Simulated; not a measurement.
Cell and atoms:

```
Si S
1.0
     5.64612    0.00000    0.00000
     0.00000    5.64612    0.00000
     0.00000    0.00000    8.72640
Si S
4 8
Direct
  0.00000 0.00000 0.00000
  0.00000 0.50000 0.25000
  0.50000 0.50000 0.50000
  0.50000 0.00000 0.75000
  0.21393 0.25000 0.12500
  0.75000 0.28607 0.37500
  0.78607 0.75000 0.12500
  0.25000 0.71393 0.37500
  0.71393 0.75000 0.62500
  0.25000 0.78607 0.87500
  0.28607 0.25000 0.62500
  0.75000 0.21393 0.87500
```

Say what kind of structure these coordinates give.

Chemical formula SiS₂. Space group: I-42d (No. 122). Lattice: body-centred tetragonal. Atoms per cell: 12 (4 Si, 8 S). Each Si atom is coordinated by four S in a distorted tetrahedral arrangement at 2.15 Å. The coordination shell of S holds two Si in a bent arrangement at 2.15 Å. The bonds build a three-dimensional framework.

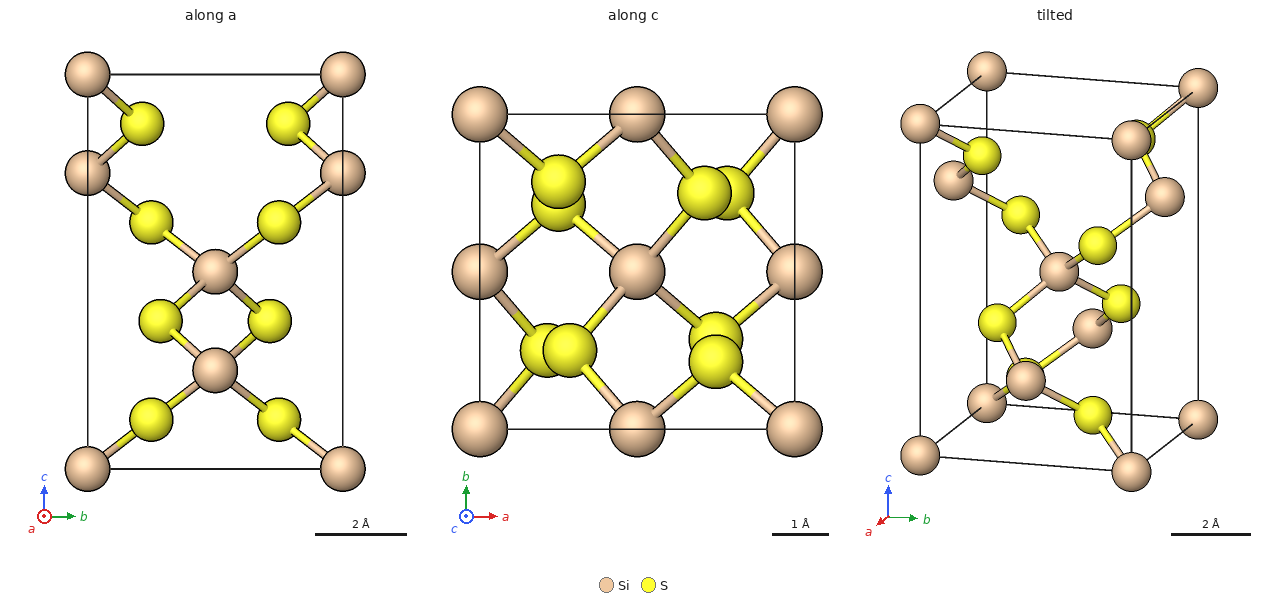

Drawn in the ball-and-stick manner and seen along the a axis, along the c axis and slightly off an axis. The lines enclose the conventional unit cell; boundary atoms appear with their images. Colours: silicon light orange, sulfur yellow.

Its origin is a structure as deposited in the Crystallography Open Database. Earlier steps of the study may have refined or changed the cell and positions. It went into a calculation with the program.

Timing: the PBE single point behind this (6 atoms in its input) took 27 s on one thread of Intel Xeon Platinum 8488C (Sapphire Rapids), with a peak memory of 0.53 GiB. The command was `dft run input.yaml --threads 1 --pin off --max-ram 2560MiB --backend cpu --events-out ev --progress --plain --runs-dir out`. The host was shared, so the time is rough. The program was a development build.
